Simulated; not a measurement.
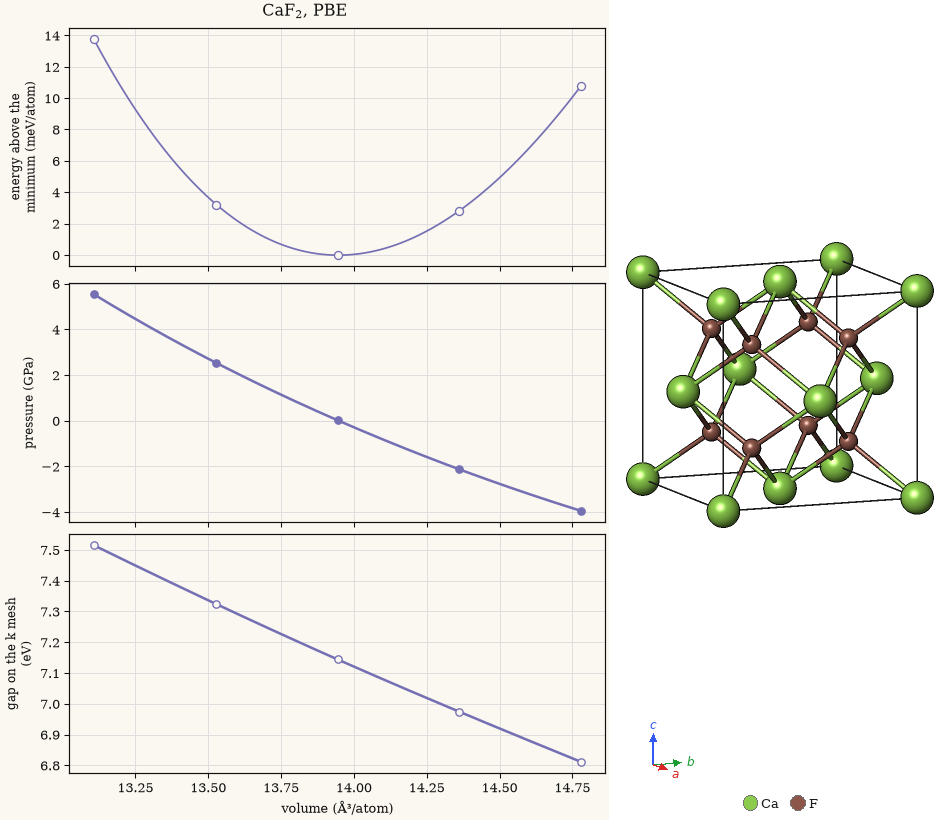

The figure shows the energy above the minimum, pressure and gap on the k mesh against volume for CaF₂, space group Fm-3m (No. 225). The conventional cell is drawn beside the plot.

Structure:
```xyz
3
Lattice="0.0000 2.7552 2.7552 2.7552 0.0000 2.7552 2.7552 2.7552 0.0000" Properties=species:S:1:pos:R:3 pbc="T T T"
Ca    0.0000    0.0000    0.0000
F     1.3776    1.3776    1.3776
F     4.1328    4.1328    4.1328
```

How it was computed, with an electronic-structure code: third-order Birch-Murnaghan fit to density functional energies at scaled volumes of the given relaxed cell, shape and atoms relaxed at each volume (as far as symmetry leaves them free); energies count from the fitted minimum; plane waves with PAW datasets, Γ-centred k mesh. Level: PBE, no spin polarisation.

wave cutoff 420 eV; k mesh 8×8×8; occupations Gaussian; smearing width 0.02 eV.

What equilibrium volume and bulk modulus follow from the curve?

A third-order Birch–Murnaghan fit gives V0 = 13.95 Å³/atom, B0 = 77.6 GPa and B′ = 4.7.

Read off the course of the pressure.

It falls from 5.54 GPa at volume 13.107 Å³/atom to −3.95 GPa at 14.780 Å³/atom, and changes sign near 13.95 Å³/atom.

Does the gap close anywhere in the range?

It stays open and runs from 7.515 eV at volume 13.107 Å³/atom to 6.811 eV at 14.780 Å³/atom.

Wall-clock times with 3 atoms in the input, where recorded: PBE single point (4 runs), 0.85 to 0.98 s each on one thread of Intel Xeon Platinum 8375C (Ice Lake); PBE cell relaxation, 2.8 s on 4 threads of Arm Neoverse V1. Each time covers all that its run computed. The hosts were shared with other jobs. The program was a development build.
